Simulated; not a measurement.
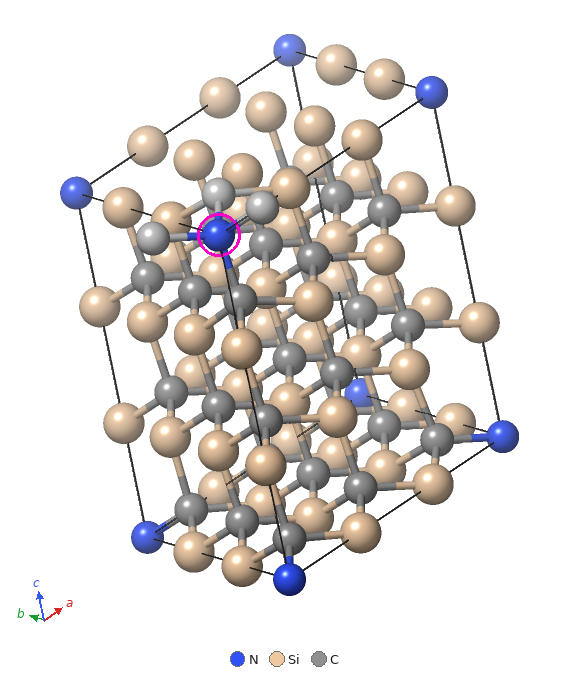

We look at a ball-and-stick model of the crystal slightly off an axis. The lines enclose the simulation cell; boundary atoms appear with their images. The neighbours of the ringed atom that lie outside the box are added in fainter colours.

Bonds shown: C–N up to 2.00 Å, C–Si up to 2.17 Å (cut-off distances).

The composition is Si₂₆C₂₇N.

**Describe the environment of the Si atoms.**

Four C in a tetrahedral arrangement.

**What is the environment of the ringed atom?**

It is the only nitrogen atom in the cell, bonded to four C in a tetrahedral arrangement.

**In how many dimensions do the bonds extend?**

The bonds build a three-dimensional framework.

The structure was taken from a structure as deposited in the Crystallography Open Database, repeated into a supercell with a point defect put in. The atoms were relaxed in a fixed cell with DFT, PBE, plane-wave PAW, scalar-relativistic.

The run behind this (54 atoms in its input) took 6 min on 4 threads of Arm Neoverse V2, with a peak memory of 2.8 GiB. Launch command: `dft run input.yaml --threads 4 --pin off --max-ram 8192MiB --backend cpu --events-out ev --progress --plain --runs-dir out`. The host was shared, and the program was a development build.
